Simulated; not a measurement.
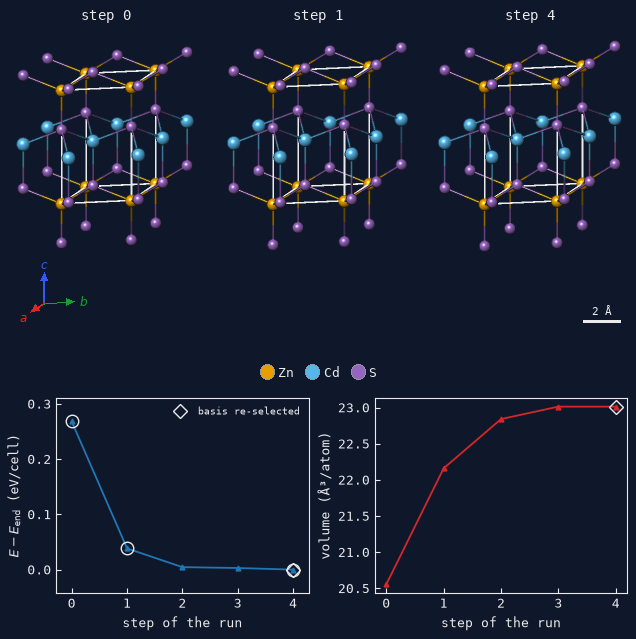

Frames of a relaxation of solid ZnCdS$_{2}$ (a generated structure, set up in P3m1) (coarse preliminary run), marked on the history of the run. A ball-and-stick model of the cell of the calculation, seen slightly off an axis.

Case: O → S on all its sites, cell and atoms relaxed.

These are results of DFT PBE, scalar-relativistic, plane waves, PAW, not measurements.

The input:
```yaml
crystal:
  lattice:
    - [3.8564999922, 0.0, 0.0]
    - [-1.9282499961, 3.3398269629, 0.0]
    - [0.0, 0.0, 6.3831176034]
  atoms:
    - { symbol: Zn, position: [0.0, 0.0, 0.9963426779] }
    - { symbol: Cd, position: [0.6666666667, 0.3333333333, 0.4904697274] }
    - { symbol: S, position: [0.6666666667, 0.3333333333, 0.0986492216] }
    - { symbol: S, position: [0.0, 0.0, 0.6505393731] }
basis:
  ecutwfc: 420
kpoints:
  mp_grid: { grid: [6, 6, 4] }
hamiltonian:
  xc: pbe
scf:
  occupations: { method: gaussian, width: 0.1 }
output:
  forces: true
  stress: true
  eigenvalues: true
relax:
  adjacent_minimum: "off"
  f_tol: 0.05
  max_steps: 60
  cell: { stress_tol: 0.5 }
```

Run as
```bash
dft run input.yaml --threads 1 --pin off --max-ram 2560MiB --backend cpu --events-out ev --progress --plain --runs-dir out
```

Question: What happens along the run?

Answer: The energy falls by 0.268 eV per cell of the calculation in 3 accepted moves (4 points after the start). Largest force component: 0.74 eV/Å at the start, 0.04 eV/Å at the end. Pressure: 8.71 GPa at the start and 0.01 GPa at the end. At 1 point the geometry stayed and the basis and grid were re-selected for the new cell (energy shift of 2.9 meV per cell of the calculation at most each time). The atom that moves furthest relative to the cell is S4 (0.052 Å along −c). Largest moves by element: S 0.052 Å, Cd 0.003 Å, Zn 0.001 Å. The drawn cell changes as follows: a = b 3.857 → 4.006 Å (+3.9 %), c 6.383 → 6.624 Å (+3.8 %); the volume changes by +12.0 %. Near-neighbour distances that change, for instance: Zn1–S4 2.207 → 2.343 Å, Zn1–S3 2.320 → 2.424 Å, Cd2–S4 2.450 → 2.522 Å, Cd2–S3 2.501 → 2.550 Å. The space group stays P3m1 (No. 156). From step 0 to 1: S3 moves most (0.02 Å), volume +7.8 %, energy −0.230 eV per cell of the calculation. From step 1 to 4: S4 moves most (0.04 Å), volume +3.9 %, energy −38.4 meV per cell of the calculation.

| step | E − E(0), meV/atom | largest force component, eV/Å | pressure, GPa | volume, Å³/atom | note |
| --- | --- | --- | --- | --- | --- |
| 0 | 0.00 | 0.7352 | 8.71 | 20.554 |  |
| 1 | -57.44 | 0.4525 | 2.37 | 22.159 |  |
| 2 | -65.92 | 0.1007 | 0.46 | 22.841 |  |
| 3 | -66.32 | 0.0404 | 0.02 | 23.013 |  |
| 4 | -67.05 | 0.0400 | 0.01 | 23.013 | same geometry, new basis |

Cost: the PBE cell relaxation behind this (4 atoms in its input) took 20 s of wall time on one thread of Intel Xeon Platinum 8488C (Sapphire Rapids), with a peak memory of 0.42 GiB. The host was shared with other jobs. The program was a development build.
